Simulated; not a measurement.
Given this structure:

```
Cd Te
1.0
     4.60296    0.00000    0.00000
    -2.30148    3.98614    0.00000
     0.00000    0.00000    7.55200
Cd Te
2 2
Cartesian
  0.0031 2.6592 0.0032
  2.3045 1.3269 3.7792
  0.0031 2.6562 2.8288
  2.3045 1.3300 6.6048
```

> Interpret the file: composition, symmetry and coordination.

Its composition is CdTe. Within 0.01 Å the space group is P6_3mc (No. 186), primitive hexagonal: wurtzite. Counting shared atoms by their share gives 2 Cd, 2 Te, or 4 atoms. The polyhedra are CdTe4 tetrahedra; they share corners. The coordination shell of Cd holds four Te in a tetrahedral arrangement at 2.82 Å. Around each Te lie four Cd in a tetrahedral arrangement at 2.82 Å. The bonds build a three-dimensional framework.

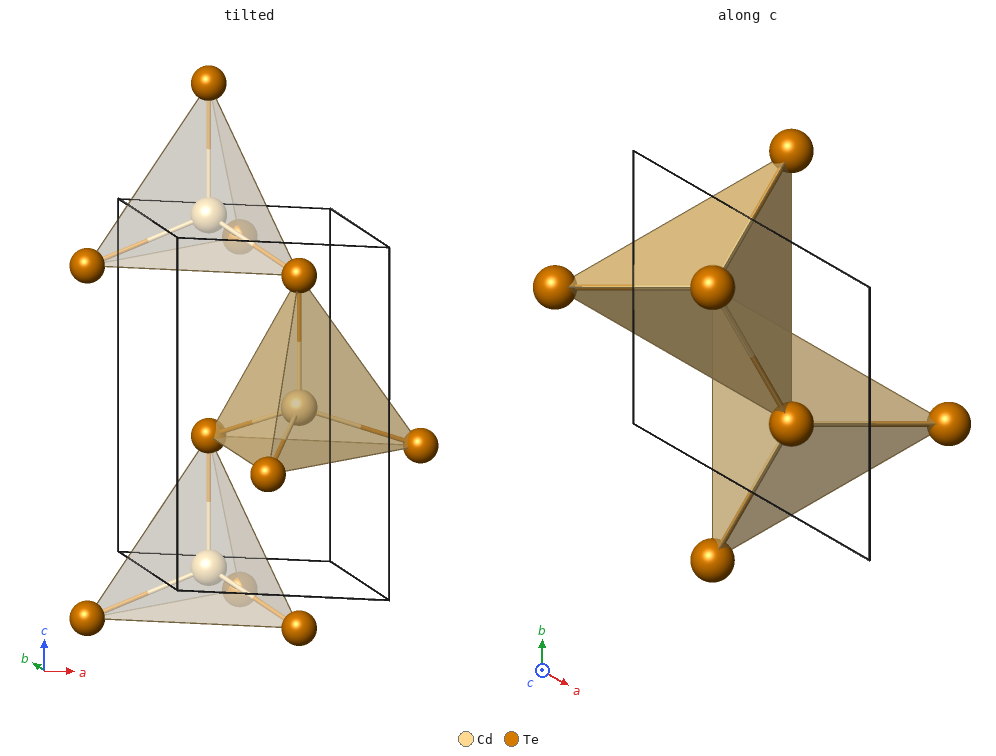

We look at a polyhedral model of the crystal slightly off an axis and along the c axis. The frame is the unit cell; atoms at its boundary are shown with their periodic copies. A few atoms beyond the faces are included.

The structure was taken from a structure listed in the Materials Project. The geometry was optimised with DFT, r2SCAN+rVV10, plane waves, PAW.

Timing: the r2SCAN+rVV10 relaxation behind this (4 atoms in its input) took 80 s (wall time) on 2 threads of AMD EPYC 7R13 (Zen 3), with a peak memory of 1.1 GiB. Launch command: `dft run input.yaml --threads 2 --pin off --max-ram 20275MiB --backend cpu --events-out ev --progress --plain --runs-dir out`. The host was shared, so the time is rough. The program was a development build.
